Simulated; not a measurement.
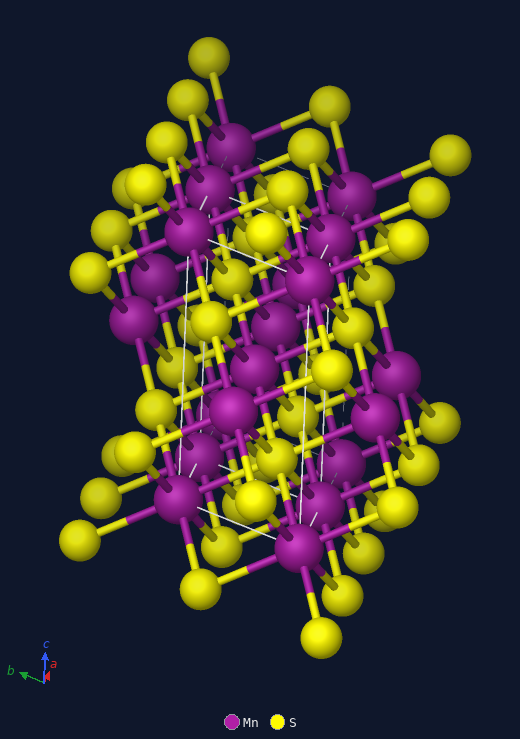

A ball-and-stick rendering, viewed from a general direction. Solid lines give the unit cell, repeated here 2×1×1 times. Every bond is drawn to its end, so some atoms lie outside the box. Cell: a = 3.660 Å, b = 3.660 Å, c = 6.306 Å, α = 73.13°, β = 73.13°, γ = 60.00°.

Formula: MnS. Strictly the space group is R-3m (No. 166, within 0.01 Å). It is a distorted form of a face-centred cubic structure, space group Fm-3m (No. 225) within 0.25 Å: rock salt (NaCl type). Cell content: 2 Mn, 2 S, that is 2 formula units. The coordination shell of Mn holds six S in an octahedral arrangement at about 2.6 Å. The coordination shell of S holds six Mn in an octahedral arrangement at about 2.6 Å. The bonds build a three-dimensional framework.

It derives from a structure listed in the Materials Project. Earlier steps of the study may have refined or changed the cell and positions. It went into a calculation with the program.

Timing: the PBE single point behind this (4 atoms in its input) took 4.3 s of wall time on 2 threads of Arm Neoverse V2, with a peak memory of 0.41 GiB. The host was shared, and the program was a development build.
